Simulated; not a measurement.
Geometry relaxation, with input and output: Al4Ga12N15 (charge +3) (part 1 of 3)

System: Al4Ga12N15 (defect cell, 31 atoms in the cell, total charge +3).
Method: DFT PBE, scalar-relativistic, plane waves, PAW, no spin polarisation.

The structure derives from a Materials Project entry. It belongs to a series of runs on one base structure; here: N vacancy (site b), charge +3, atoms relaxed at the host's cell.

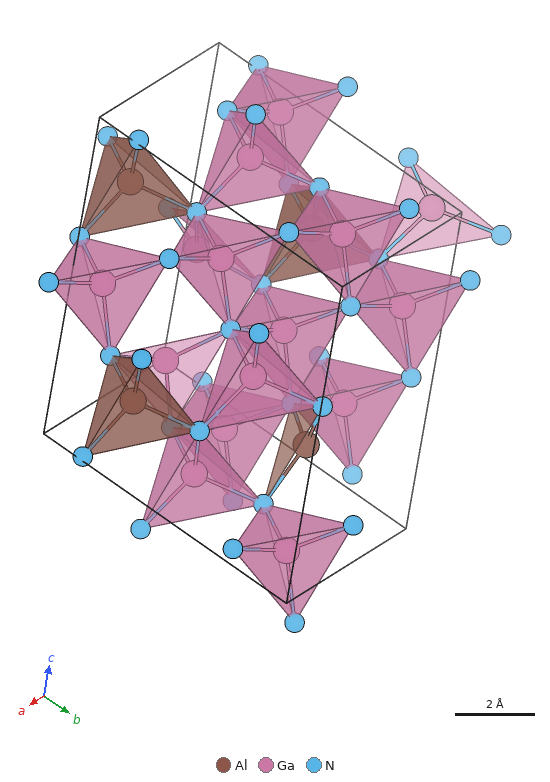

Figure 1. The input geometry (polyhedral view of the cell of the calculation, seen slightly off an axis; polyhedra are completed across the faces of the cell). An atom can appear more than once, as a periodic image.

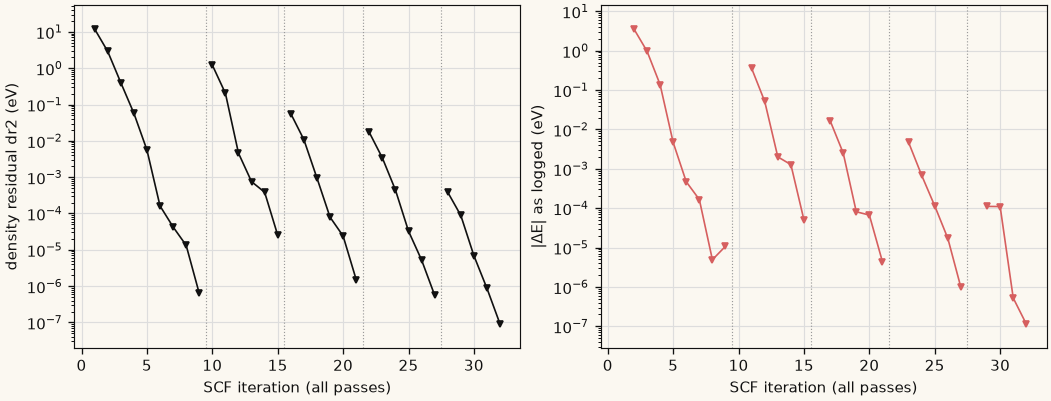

Figure 2. Convergence of the self-consistent field: density residual dr2 and size of the energy change against the SCF iteration. The dotted lines part the SCF passes of the relaxation: geometry steps, rejected trials and re-solves on a re-selected basis. The 5 passes take 5 to 9 iterations each, 32 in all.

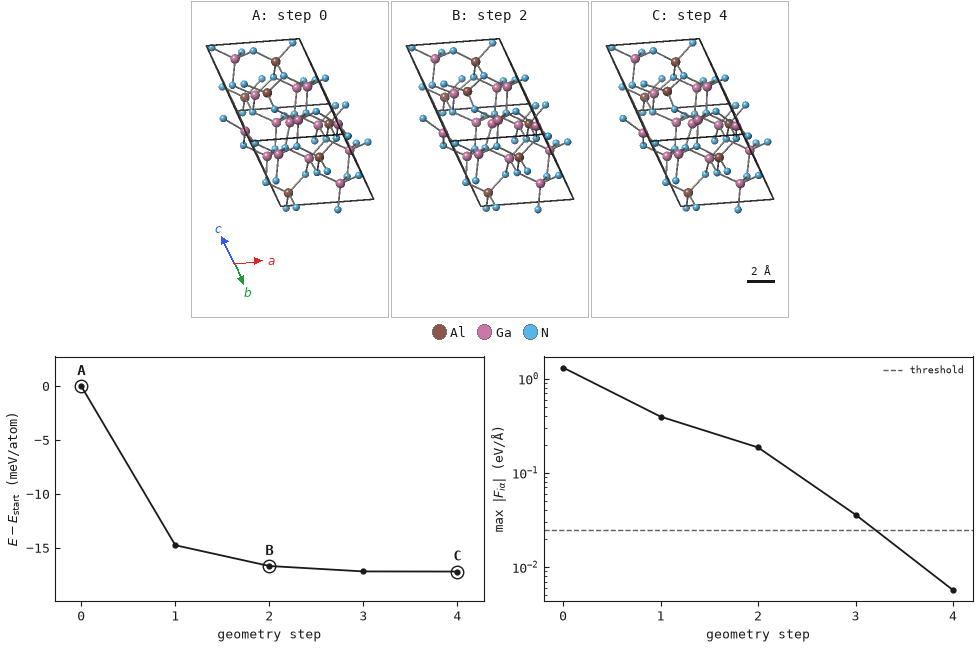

Figure 3. Frames of the relaxation (ball-and-stick view of the cell of the calculation (origin shifted), with bonded neighbours outside it, seen at an oblique angle) above the curves, on which the letters mark them (the first geometry is step 0 here and step 1 in the log).

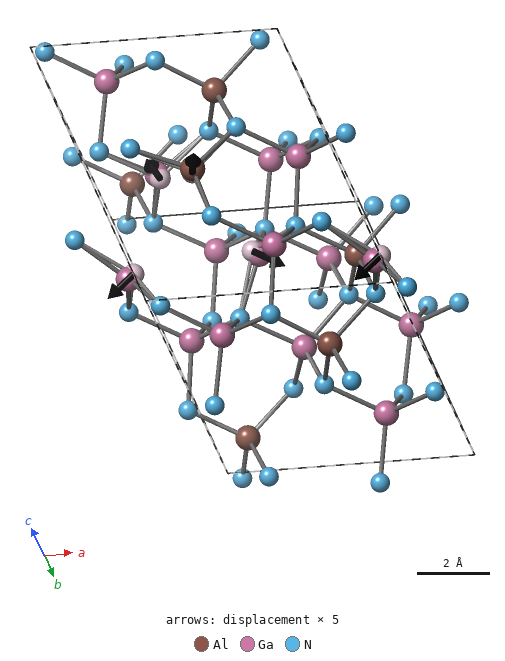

Figure 4. Start (faint) and end (solid) with the displacements as black arrows, magnified 5 times (ball-and-stick view of the cell of the calculation (origin shifted), with bonded neighbours outside it, seen at an oblique angle). The largest moves, 0.21 Å, are those of Ga5, Ga15 and Ga16. By element the largest moves are Ga 0.21 Å, Al 0.18 Å, N 0.02 Å. The cell stays as it was. Distances before and after: Ga15–N22 1.925 → 1.887 Å, Ga15–N19 1.923 → 1.889 Å, Al1–N30 1.855 → 1.832 Å, Ga5–N24 1.906 → 1.883 Å. Among the angles that change: Ga5–N24–Ga13 102.1° → 96.1°, Ga13–N17–Ga16 103.7° → 98.0°, Al3–N28–Ga5 104.3° → 98.7°. The energy falls by 17.2 meV per atom in 4 geometry steps. The largest force component goes from 1.3 to 0.0057 eV/Å. (Atoms are counted from 1 in the order of the input.)

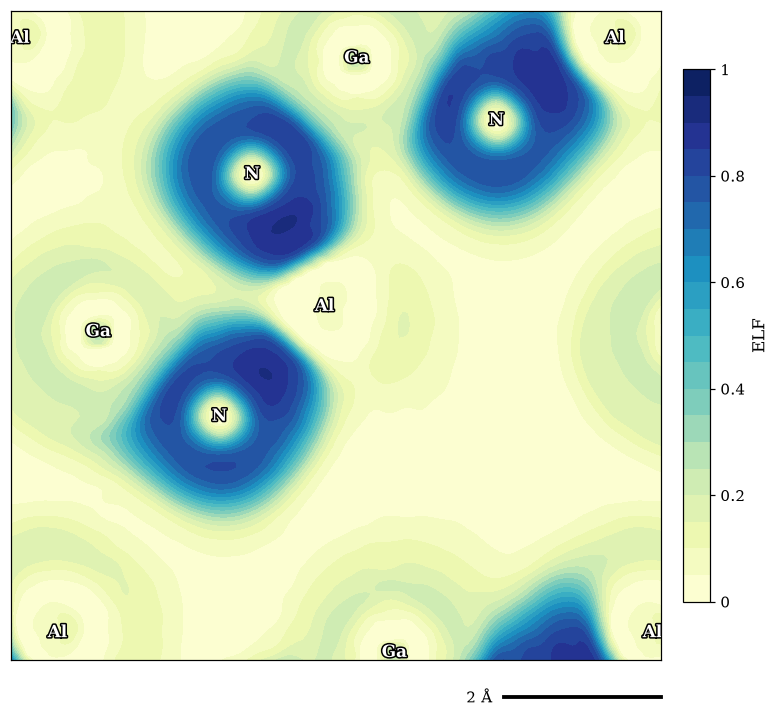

Figure 5. ELF on the (001) plane of the calculation cell. The section cuts through Al, Ga and N sites. Al–N (1.83 Å): the ELF peaks at about 0.90 between the atoms, which marks a shared but strongly polarised pair. Ga–N (1.88 Å): the ELF is about 0.50 at the midpoint. Al–N (1.93 Å): the ELF peaks at about 0.90 between the atoms (a polar covalent bond). Ga–N (1.95 Å): the ELF is about 0.45 at the midpoint. In a PAW calculation such maps are meaningful between the atoms, not at the nuclei.

The input that produced these results follows, with the program's output.

Input:
```yaml
crystal:
  lattice:
    - [5.1897059277, 0.0, 5.5320303085]
    - [5.1974839523, 0.0, -5.53228707]
    - [-5.19359494, 6.3908402211, 0.0001283807]
  atoms:
    - { symbol: Al, position: [0.471682996, 0.763572521, 0.25] }
    - { symbol: Al, position: [0.7048884494, 0.0398478905, 0.7477155662] }
    - { symbol: Al, position: [0.9599717076, 0.2915448002, 0.25] }
    - { symbol: Al, position: [0.2071728832, 0.5421323243, 0.7522844338] }
    - { symbol: Ga, position: [0.5610471318, 0.228208641, 0.25] }
    - { symbol: Ga, position: [0.7937508466, 0.4557129972, 0.7493951008] }
    - { symbol: Ga, position: [0.043088357, 0.707704972, 0.25] }
    - { symbol: Ga, position: [0.2943557458, 0.9563178964, 0.7506048992] }
    - { symbol: Ga, position: [0.6636674049, 0.8343429912, -0.0006746705] }
    - { symbol: Ga, position: [0.9143420754, 0.0850176617, 0.5006746705] }
    - { symbol: Ga, position: [0.1624654047, 0.3327010974, -0.0025062096] }
    - { symbol: Ga, position: [0.4149716143, 0.585207307, 0.5025062096] }
    - { symbol: Ga, position: [0.5861605894, 0.416791738, -0.000503861] }
    - { symbol: Ga, position: [0.8366644504, 0.667295599, 0.500503861] }
    - { symbol: Ga, position: [0.0579580335, 0.9095440942, -0.0210554835] }
    - { symbol: Ga, position: [0.3290135169, 0.1805995777, 0.5210554835] }
    - { symbol: "N", position: [0.604774954, 0.2634263404, 0.7470179996] }
    - { symbol: "N", position: [0.8558552826, 0.5138027433, 0.25] }
    - { symbol: "N", position: [0.1077569544, 0.7664083408, 0.7529820004] }
    - { symbol: "N", position: [0.4713399342, 0.6454808891, -0.0009802465] }
    - { symbol: "N", position: [0.7223201807, 0.8964611356, 0.5009802465] }
    - { symbol: "N", position: [0.9700176951, 0.1469396317, -0.0003574324] }
    - { symbol: "N", position: [0.2203751276, 0.3972970641, 0.5003574324] }
    - { symbol: "N", position: [0.3910209064, 0.2267765447, -0.001759717] }
    - { symbol: "N", position: [0.6427806233, 0.4785362616, 0.501759717] }
    - { symbol: "N", position: [0.8932580272, 0.7269422036, 0.0005227691] }
    - { symbol: "N", position: [0.1427352581, 0.9764194345, 0.4994772309] }
    - { symbol: "N", position: [0.77355932, 0.1058580057, 0.25] }
    - { symbol: "N", position: [0.0242291401, 0.3565871913, 0.7495166569] }
    - { symbol: "N", position: [0.2740126417, 0.6065938575, 0.25] }
    - { symbol: "N", position: [0.5247124833, 0.8570705344, 0.7504833431] }
  host:
    lattice:
      - [5.19359494, 0.0, -0.0001283807]
      - [0.0, 3.1954201106, 0.0]
      - [-0.0038890123, 0.0, 5.5321586893]
    atoms:
      - { symbol: Al, position: [0.0005224615, 0.5, 0.6673119597] }
      - { symbol: Ga, position: [0.4991303626, 0.5, 0.3351907152] }
      - { symbol: Ga, position: [0.499192733, 0.0, 0.8312983422] }
      - { symbol: Ga, position: [0.9998066577, 0.0, 0.1662298083] }
      - { symbol: "N", position: [0.1193080174, 0.5, 0.3411965516] }
      - { symbol: "N", position: [0.1169919222, 0.0, 0.825306874] }
      - { symbol: "N", position: [0.620188951, 0.0, 0.1661594758] }
      - { symbol: "N", position: [0.6324589046, 0.5, 0.6673072733] }
total_charge: 3
basis:
  ecutwfc: 420
  xc_grid: 2
kpoints:
  mp_grid: { grid: [2, 2, 2], shift: [0.5, 0.5, 0.5] }
hamiltonian:
  xc: pbe
scf:
  occupations: { method: gaussian, width: 0.01 }
output:
  forces: true
  stress: false
  eigenvalues: true
  charged_corrections:
    defect_position: [0.35525228, 0.01405573, 0.25]
    epsilon: [[11.0354, 0.0, -0.0101], [0.0, 9.861, 0.0], [-0.0101, 0.0, 9.8862]]
  write_density: true
  write_potential: true
  elf: true
  volumetric_format: npy
relax:
  adjacent_minimum: "off"
  f_tol: 0.025
  max_steps: 45
```

Run as:
```bash
dft run input.yaml --threads 4 --pin off --max-ram 10240MiB --backend cpu --events-out ev --progress --plain --runs-dir out
```

What the program printed:
```
Engine: dft, x86_64-unknown-linux-gnu
Pseudopotentials: kind: paw
Pseudopotential: Al, paw, valence charge 3, recommended cutoff 420 eV (normal), Al.paw
Pseudopotential: Ga, paw, valence charge 13, recommended cutoff 420 eV (normal), Ga.paw
Pseudopotential: N, paw, valence charge 5, recommended cutoff 420 eV (normal), N.paw
Functional definition: PBE
  parameter kappa = 0.804
  parameter beta = 0.06672455060314922
  exchange = pbe_x(kappa = kappa, mu = beta*pi^2/3)
  correlation = pbe_c(beta = beta)
Crystal: 31 atoms, lattice volume = 367.241 Å³
Basis set: ecut = 420 eV, 7191 PW (Γ), exchange–correlation on 108×108×120 points (8 copies of the dense FFT grid, shifted against one another)
Bands: 151, of which v1, the nominal top of the filled ones, is band 120 counted from 1 (119 counted from 0)
Symmetry: 2 space group operations
Space group: Cm (ITA 8), of the structure as read, at distance tolerance 7.2e-5 Å
k-points: 3 of 8 (time reversal used)
Non-local potential: Al, projectors of the file, l = 0: 2, l = 1: 2, l = 2: 1
Non-local potential: Ga, projectors of the file, l = 0: 2, l = 1: 2, l = 2: 3, l = 3: 1
Non-local potential: N, projectors of the file, l = 0: 2, l = 1: 2, l = 2: 1
PAW form: soft (Blöchl's): semilocal exchange-correlation on the pseudo side does not see the compensation charge
PAW one-centre angular grid: Al, 110 points (default); XC on 64 Gauss nodes
PAW one-centre angular grid: Ga, 590 points (default); XC on 64 Gauss nodes
PAW one-centre angular grid: N, 110 points (default); XC on 64 Gauss nodes
Initial density: superposition of atomic densities (neutral atoms scaled as one to the charged cell's electrons: chi_scale 0, normalization atom), corrected by the library's trained network
Initial wavefunctions: pseudopotential atomic-orbital guess
Functional: x = pbe(κ = 0.804, μ = 0.2195149727645171), c = pbe(β = 0.06672455060314922)
SCF iter   1: F=—  HF=-53357.482132 eV  |F-HF|=—  |Δ(HF+E_count)|=         —  Δρ=5.15e-2  dr2=1.20e1  ethr=1.77e-3  ⟨swp⟩=6.0  Hψ=1716  notcnv=0  defer=1
preconditioner: auto → Resta (q_TF=auto, 2.542 Å⁻¹)  ε∞=4.2  [insulator: Δε(μ)=2.002 eV  Ē_g=16.889 eV  σ=0.010 eV  W_gap=1.00  n_scr=100 (ndim 8)  ℏωp=30.0 eV  f_vac=0.000  D(μ)=0.00/eV (n_scr^D=0)  ε∞_Penn≈4.2]
SCF iter   2: F=—  HF=-53353.922261 eV  |F-HF|=—  |Δ(HF+E_count)|=    3.56e0  Δρ=1.81e-2  dr2=2.91e0  ethr=1.77e-3  ⟨swp⟩=2.7  Hψ=894  notcnv=0  defer=76
SCF iter   3: F=—  HF=-53352.949623 eV  |F-HF|=—  |Δ(HF+E_count)|=   9.73e-1  Δρ=8.09e-3  dr2=4.02e-1  ethr=1.21e-3  ⟨swp⟩=3.0  Hψ=722  notcnv=0  defer=76
SCF iter   4: F=—  HF=-53352.811152 eV  |F-HF|=—  |Δ(HF+E_count)|=   1.38e-1  Δρ=4.20e-3  dr2=5.78e-2  ethr=1.68e-4  ⟨swp⟩=3.0  Hψ=791  notcnv=0  defer=78
SCF iter   5: F=—  HF=-53352.815817 eV  |F-HF|=—  |Δ(HF+E_count)|=   4.67e-3  Δρ=6.86e-4  dr2=5.63e-3  ethr=2.41e-5  ⟨swp⟩=2.7  Hψ=802  notcnv=0  defer=80
SCF iter   6: F=—  HF=-53352.815348 eV  |F-HF|=—  |Δ(HF+E_count)|=   4.69e-4  Δρ=2.06e-4  dr2=1.62e-4  ethr=2.35e-6  ⟨swp⟩=3.0  Hψ=704  notcnv=0  defer=80
SCF iter   7: F=—  HF=-53352.815513 eV  |F-HF|=—  |Δ(HF+E_count)|=   1.66e-4  Δρ=1.18e-4  dr2=4.27e-5  ethr=6.73e-8  ⟨swp⟩=2.0  Hψ=763  notcnv=0  defer=80
SCF iter   8: F=—  HF=-53352.815508 eV  |F-HF|=—  |Δ(HF+E_count)|=   4.91e-6  Δρ=7.19e-5  dr2=1.33e-5  ethr=6.51e-9  ⟨swp⟩=20.0  Hψ=5389  notcnv=0
SCF iter   9: F=-53352.815498 eV  HF=-53352.815498 eV  |F-HF|=6.92e-8  |Δ(HF+E_count)|=   1.08e-5  Δρ=1.35e-5  dr2=6.34e-7  ethr=5.53e-9  ⟨swp⟩=10.7  Hψ=3924  notcnv=0
SCF 1 converged in 9 iterations: F = -53352.815498 eV  dr2 = 6.34e-7
  greatest PAW one-centre occupation: 0.995 electrons in one spin orbital (limit 2), on the Ga atom at site 14 (counted from 0), in its partial waves of l = 2
relax step   1: F+E_penalty+E_count = -53352.81549778 eV  Δ(F+E_penalty+E_count) = +0.000e0 eV  max|allowed force component| = 1.310e0 eV/Å  Δτ_max = 0.0000 Å  (9 SCF iters, dr2 threshold 1.56e-5 eV, accepted)
Initial density: handed on by an earlier stage of this run
Initial wavefunctions: those handed on with the density
iter 1 solved again at ethr=5.04e-4 eV; its pass at ethr=3.10e-3 eV (dr2=1.21e0 eV) is discarded
SCF iter   1: F=—  HF=-53353.675715 eV  |F-HF|=—  |Δ(HF+E_count)|=         —  Δρ=2.33e-2  dr2=1.22e0  ethr=5.04e-4  ⟨swp⟩=1.0  Hψ=1620  notcnv=0  defer=71
preconditioner: auto → Resta (q_TF=auto, 2.542 Å⁻¹)  ε∞=4.6  [insulator: Δε(μ)=1.746 eV  Ē_g=15.781 eV  σ=0.010 eV  W_gap=1.00  n_scr=100 (ndim 8)  ℏωp=30.0 eV  f_vac=0.027  D(μ)=0.00/eV (n_scr^D=0)  ε∞_Penn≈4.6]
SCF iter   2: F=—  HF=-53353.320679 eV  |F-HF|=—  |Δ(HF+E_count)|=   3.55e-1  Δρ=1.03e-2  dr2=2.04e-1  ethr=5.04e-4  ⟨swp⟩=2.7  Hψ=715  notcnv=0  defer=71
SCF iter   3: F=—  HF=-53353.269242 eV  |F-HF|=—  |Δ(HF+E_count)|=   5.14e-2  Δρ=1.38e-3  dr2=4.58e-3  ethr=8.48e-5  ⟨swp⟩=3.3  Hψ=776  notcnv=0  defer=74
SCF iter   4: F=—  HF=-53353.271250 eV  |F-HF|=—  |Δ(HF+E_count)|=   2.01e-3  Δρ=5.38e-4  dr2=7.52e-4  ethr=1.91e-6  ⟨swp⟩=2.0  Hψ=832  notcnv=0  defer=74
SCF iter   5: F=—  HF=-53353.272528 eV  |F-HF|=—  |Δ(HF+E_count)|=   1.28e-3  Δρ=3.37e-4  dr2=3.85e-4  ethr=3.14e-7  ⟨swp⟩=2.0  Hψ=758  notcnv=0  defer=74
SCF iter   6: F=-53353.272483 eV  HF=-53353.272478 eV  |F-HF|=4.35e-6  |Δ(HF+E_count)|=   5.01e-5  Δρ=7.01e-5  dr2=2.53e-5  ethr=4.17e-8  ⟨swp⟩=16.7  Hψ=4125  notcnv=0
SCF 2 converged in 6 iterations: F = -53353.272483 eV  dr2 = 2.53e-5
  greatest PAW one-centre occupation: 0.995 electrons in one spin orbital (limit 2), on the Ga atom at site 15 (counted from 0), in its partial waves of l = 2
```

Timing: the PBE relaxation behind this (31 atoms in its input) took 14 s of wall time on 4 threads of AMD EPYC 9R45 (Zen 5), with a peak memory of 1.2 GiB. The machine was shared, and the program was a development build.
